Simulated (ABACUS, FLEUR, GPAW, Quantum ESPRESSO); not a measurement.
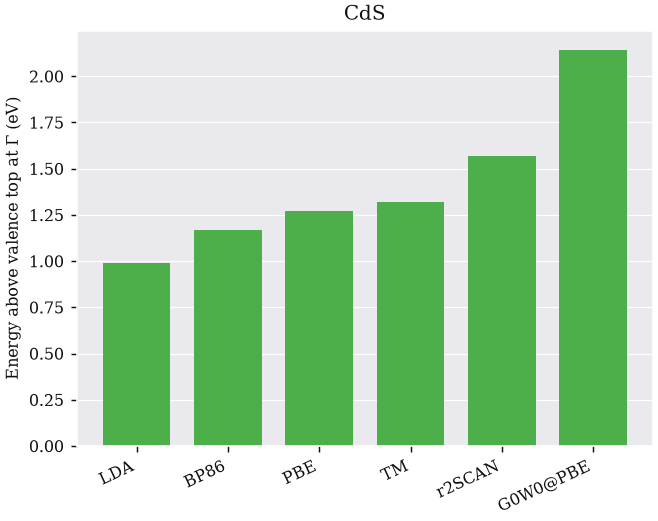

Lowest conduction level at Γ, counted from the valence-band top at Γ, by several methods on one cell of zincblende CdS, space group F-43m (No. 216), 2 atoms in the primitive cell; cubic a = 5.714 Å. All runs are without spin-orbit coupling and carry no moments.

How do the methods rank at Γ?

Answer. From low to high: LDA 0.99, BP86 1.17, PBE 1.27, TM 1.32, r2SCAN 1.57, G0W0@PBE 2.14 eV. Too close to rank are PBE against TM (different programs, potentials, meshes and cutoffs).

```
  method           program  Γ (eV)
     LDA             FLEUR    0.99
    BP86            ABACUS    1.17
     PBE             FLEUR    1.27
      TM            ABACUS    1.32
  r2SCAN  Quantum ESPRESSO    1.57
G0W0@PBE              GPAW    2.14
```

Settings. LDA: all-electron, 8×8×8 k mesh, Fermi-Dirac smearing of 0.05 eV (FLEUR). BP86: GBRV ultrasoft 1.5 PBE, 6×6×6 k mesh, 544 eV cutoff, Fermi-Dirac smearing of 0.05 eV (ABACUS 3.10.1). PBE: all-electron, 8×8×8 k mesh, Fermi-Dirac smearing of 0.05 eV (FLEUR MaX-R8.1 (later development tree)). TM: SG15 ONCV 1.2 PBE, 5×5×5 k mesh, 1619 eV cutoff, Fermi-Dirac smearing of 0.05 eV (ABACUS). r2SCAN: SG15 PBE 1.2, 6×6×6 k mesh, 952 eV cutoff, Fermi-Dirac smearing of 0.05 eV (Quantum ESPRESSO 7.5). G0W0@PBE: PBE, GPAW PAW data sets (gpaw-data 1.2.1), 4×4×4 k mesh, 450 eV cutoff, Fermi-Dirac smearing of 0.001 eV (GPAW 26.7.0), G0W0 with response cutoff 104.2 eV, frequency model plasmon pole and response bands 112, extrapolated in the response cutoff.

These are six of the 11 methods that were run on this cell. Runs that lie over 0.07 eV from the median of the programs for their method weren't drawn. The runs come from different programs and meshes, which adds differences of its own. The usual form of CdS is wurtzite, though both occur. LDA, GGA and most meta-GGA functionals understate gaps. BP86, TM and r2SCAN: the potentials were made for another functional. G0W0@PBE: the k mesh is coarse, so the values aren't converged. G0W0@PBE: the quasiparticle gap is taken among the few k points that were corrected. G0W0@PBE: the long-wavelength limit can be off by several per cent where d states take part.

Wall time with 2 atoms in the input: r2SCAN single point in Quantum ESPRESSO, 3.3 min on 2 MPI ranks. The hosts were shared, so times are rough.
